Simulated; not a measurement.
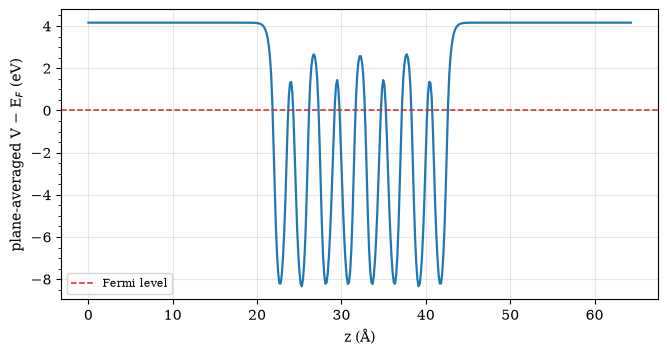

GeSe (slab). Plane average of the electrostatic potential (local pseudopotential plus Hartree) felt by an electron across the slab.

The calculation used DFT PBE+D3(BJ), scalar-relativistic, plane waves, PAW.

How far above the Fermi level of the calculation is the vacuum level?

4.2 eV. The slab has a gap, so the Fermi level lies inside it and this isn't a work function in the metallic sense.

How thick is the slab, and how wide the vacuum?

The outermost nuclei are 19.1 Å apart, in 8 atomic planes; the empty part of the cell is 45.4 Å wide.

Timing: the run behind this (16 atoms in its input) took 19 s (wall time) on 8 threads of AMD EPYC 9R45 (Zen 5), with a peak memory of 7.5 GiB. The host was shared, so the time is rough. The program was a development build.
